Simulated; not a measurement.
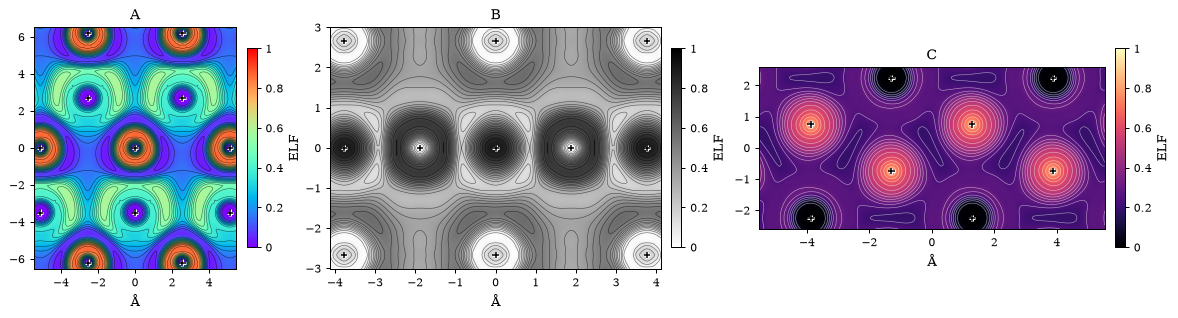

The ELF of 3 systems, each on a plane through atoms (crosses mark nuclei in the plane).

All numbers below come from DFT PBE, scalar-relativistic, plane waves, PAW.

System 1: SrPb, the (001) plane of the conventional cell. Space group Cmcm.

System 2: Mn₃AlN, the (11̄0) plane of the conventional cell. Space group Pm-3m; a structure from a database of computed crystals, not necessarily the ambient phase; spin-polarised.

```cif
data_structure
_symmetry_space_group_name_H-M 'P 1'
_symmetry_Int_Tables_number 1
_cell_length_a 3.7696
_cell_length_b 3.7696
_cell_length_c 3.7696
_cell_angle_alpha 90.000
_cell_angle_beta 90.000
_cell_angle_gamma 90.000
_cell_volume 53.57
loop_
_atom_site_label
_atom_site_type_symbol
_atom_site_fract_x
_atom_site_fract_y
_atom_site_fract_z
_atom_site_occupancy
Mn1 Mn 0.50000 0.00000 0.00000 1
Mn2 Mn 0.00000 0.50000 0.00000 1
Mn3 Mn 0.00000 0.00000 0.50000 1
Al1 Al 0.50000 0.50000 0.50000 1
N1 N 0.00000 0.00000 0.00000 1
```

System 3: SnAu₅, the (001) plane of the conventional cell. Space group R32; computed without spin polarisation.

```cif
data_structure
_symmetry_space_group_name_H-M 'P 1'
_symmetry_Int_Tables_number 1
_cell_length_a 5.1820
_cell_length_b 5.1820
_cell_length_c 14.6390
_cell_angle_alpha 90.000
_cell_angle_beta 90.000
_cell_angle_gamma 120.000
_cell_volume 340.44
loop_
_atom_site_label
_atom_site_type_symbol
_atom_site_fract_x
_atom_site_fract_y
_atom_site_fract_z
_atom_site_occupancy
Sn1 Sn 0.00000 0.00000 0.00000 1
Sn2 Sn 0.66667 0.33333 0.33333 1
Sn3 Sn 0.33333 0.66667 0.66667 1
Au1 Au 0.66667 0.33333 0.00392 1
Au2 Au 0.33333 0.66667 0.33725 1
Au3 Au 0.00000 0.00000 0.67058 1
Au4 Au 0.00000 0.00000 0.32942 1
Au5 Au 0.66667 0.33333 0.66275 1
Au6 Au 0.33333 0.66667 0.99608 1
Au7 Au 0.33333 0.34000 0.16667 1
Au8 Au 0.00000 0.67334 0.50000 1
Au9 Au 0.66667 0.00667 0.83333 1
Au10 Au 0.66000 0.99333 0.16667 1
Au11 Au 0.32666 0.32666 0.50000 1
Au12 Au 0.99333 0.66000 0.83333 1
Au13 Au 0.00667 0.66667 0.16667 1
Au14 Au 0.67334 0.00000 0.50000 1
Au15 Au 0.34000 0.33333 0.83333 1
```

Q: Match each panel to its system.

A: Panel A is system 1, SrPb: the plane holds Sr and Pb. Sr–Pb (3.50 Å): the ELF is about 0.25 at the midpoint and 0.10 at its lowest between the atoms (no localised pair shows between them). Panel B is system 2, Mn₃AlN: the plane holds Mn, Al and N. Mn–N (1.88 Å): the ELF peaks at about 0.80 in the valence shell of N, 0.6 Å from its nucleus, and is about 0.25 at the midpoint: no shared electron pair shows on this line. Panel C is system 3, SnAu₅: the plane holds Sn and Au. Sn–Au (2.99 Å): the ELF is about 0.25 at the midpoint; no localised pair shows between them.

Wall times: PBE single point (5 atoms), 21 s on one thread of Arm Neoverse V2; PBE cell relaxation (2 runs, 4 to 6 atoms), 81 s to 9.1 min each on 1 to 2 threads of Arm Neoverse V1. Launch command of the longest: `dft run input.yaml --threads 1 --pin off --max-ram 2560MiB --backend cpu --events-out ev --progress --plain --runs-dir out`. Each time covers all that its run computed. The hosts were shared, and the program was a development build.
